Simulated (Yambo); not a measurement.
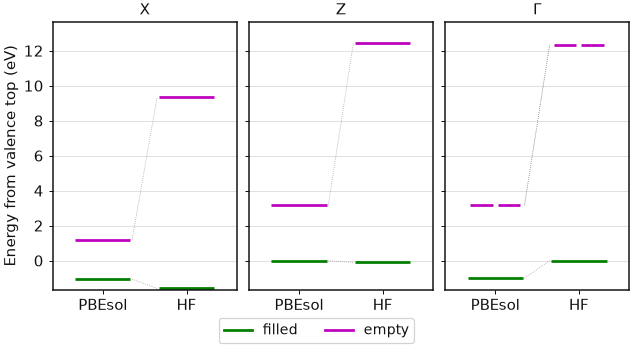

Levels at X, Z and Γ in PBEsol and in HF, each set counted from its own valence top. Only the states that were corrected are drawn, so degenerate partners can be missing. In reduced coordinates of the cell that was run, X is (0.5, −0.5, 0) and Z is (0.5, 0.5, −0.5).

System: CaC₂, space group I4/mmm, 3 atoms in the primitive cell; a = 3.869 Å, c = 6.404 Å (tetragonal axes). Starting point: PBEsol, PseudoDojo 0.4.1 SR PBEsol standard, no spin polarisation, no spin-orbit coupling, 4×4×4 k mesh, 1116 eV cutoff, fixed occupations (Yambo 5.3.0). Many-body step: HF with cutoff of exchange and Vxc 82 Ry.

Q: What does HF do to the gap?

A: Over the k points that were corrected, the smallest gap goes from 1.20 eV in PBEsol (Z to X) to 9.38 eV in HF (Γ to X), a change of +8.18 eV (+678 %).

Q: Is the correction a rigid shift of the empty levels?

A: Counted from the valence top, the lowest empty level moves by +8.18 eV at X, +9.29 eV at Z and +9.18 eV at Γ: a spread of 1.11 eV on a mean of 8.88 eV, so one scissor shift doesn't describe this level. Only two empty levels a point were corrected, so a higher one could drop under them. The top filled level also moves against the valence top, by +1.00 eV at Γ.

| k point | PBEsol direct gap (eV) | HF direct gap (eV) |
| --- | --- | --- |
| X | 2.26 | 10.97 |
| Z | 3.17 | 12.56 |
| Γ | 4.17 | 12.35 |

Hartree-Fock has no screening and overstates gaps by far. The k mesh is coarse (spacing up to 0.57 Å⁻¹), so the values aren't converged. The cell comes from a database of computed structures, and whether it is the stable form of this composition wasn't checked.

Cost: a run of the Yambo calculation behind this (3 atoms in its input) took 2.8 s (wall time) on one thread of Arm Neoverse V2. The host was shared, so the time is rough. The ground-state run before it isn't counted.
